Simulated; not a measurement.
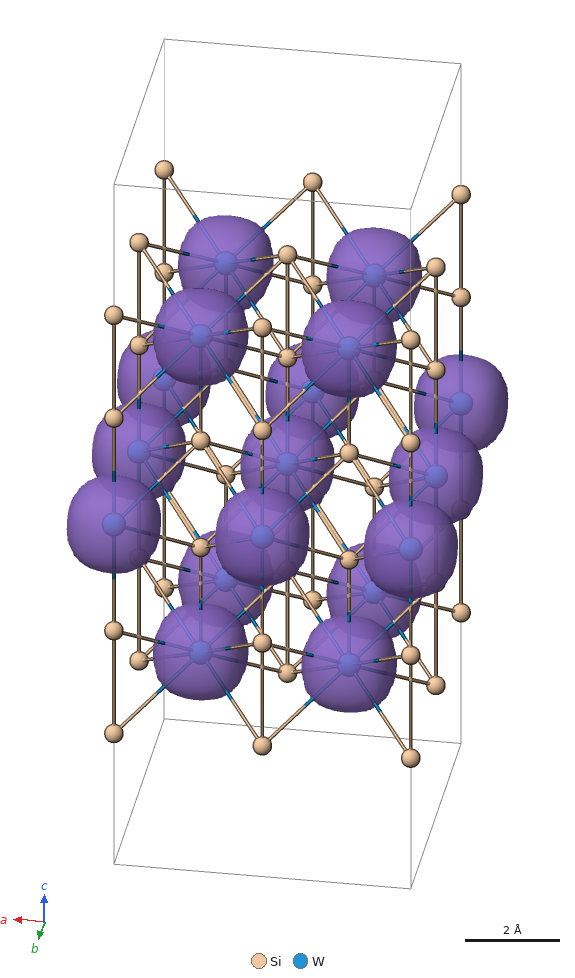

Figure. Si2W (slab). Isosurface of the valence charge density (pseudo) at 0.6 e/Å³ (purple), seen at an oblique angle. Sticks mark near contacts.

Method: DFT r2SCAN, scalar-relativistic, plane waves, PAW.

Core electrons are frozen (PAW), and the valence fields are smoothed inside the atomic spheres.

Which contacts does the surface bridge?

At this value the density breaks into separate islands; it holds about 45 % of the electrons treated as valence (semicore included). It bridges none of the near contacts. It is pinched off along the shortest Si–Si (2.52 Å), Si–W (2.57 Å) and Si–W (2.62 Å) contacts. On the grid the lowest density along these lines, outside the cores, is 0.37 e/Å³ (Si–Si, 2.52 Å), 0.46 e/Å³ (Si–W, 2.57 Å) and 0.42 e/Å³ (Si–W, 2.62 Å).

Does the calculation give a band gap?

It has no gap at the Fermi level at this level of theory.

Cost: the r2SCAN relaxation behind this (9 atoms in its input) took 4 min of wall time on one thread of Intel Xeon Platinum 8259CL (Skylake/Cascade Lake), with a peak memory of 1.1 GiB. The host was shared, and the program was a development build.
